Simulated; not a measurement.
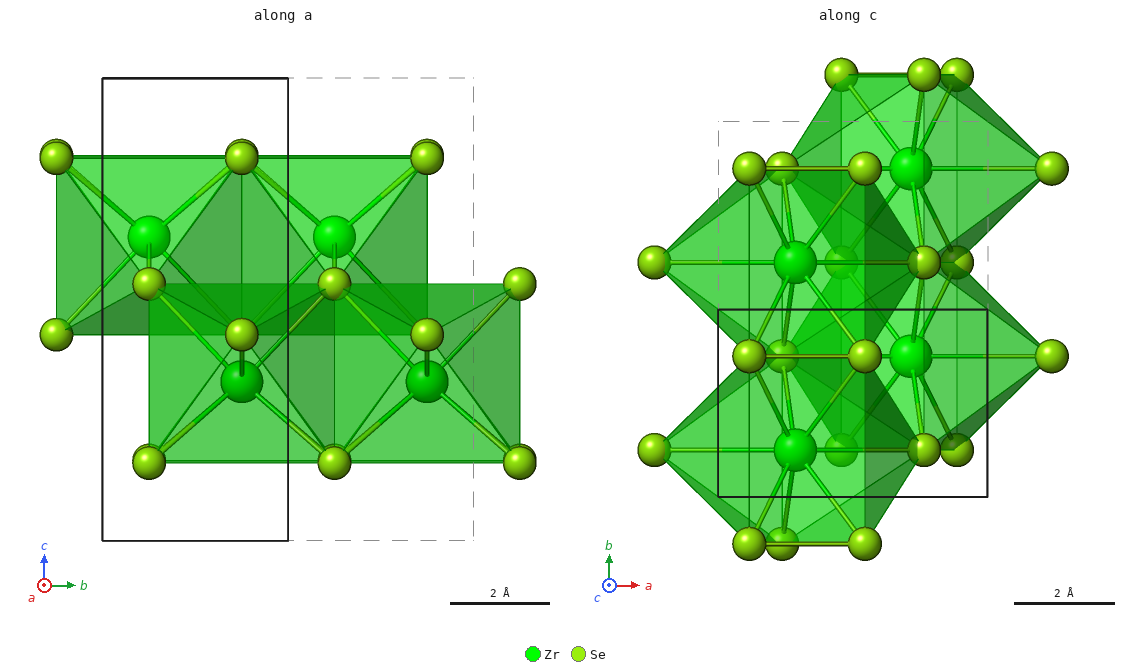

Shown here is a polyhedral view of the crystal, taken along the a axis and along the c axis. The structure is repeated 1×2×1 times; solid lines mark one conventional unit cell. Some atoms of the next cells are drawn as well.

ZrSe$_{3}$, space group P2_1/m (No. 11), a = 5.46 Å, b = 3.76 Å, c = 9.48 Å, α = 90.00°, β = 97.62°, γ = 90.00°.

The numbers come from an electronic-structure code, DFT, HSE06, plane waves, PAW, using E_cut = 420 eV, k-points about 0.42 Å⁻¹ apart, no spin polarisation.

Is it conducting or gapped at this level?

Answer. A semiconductor at this level, with a gap of 1.09 eV, indirect; the smallest direct gap is 1.42 eV.

State the hydrostatic pressure.

Answer. The computed pressure is 0.0 GPa, close to zero.

Starting structure: a structure as deposited in the Crystallography Open Database. Earlier steps of the study may have refined or changed the cell and positions. The program was used for an electronic-structure calculation on it.

Timing: the HSE06 single point behind this (8 atoms in its input) needed 3.5 min on 4 threads of Arm Neoverse V1, with a peak memory of 4 GiB. The host was shared with other jobs. The program was a development build.
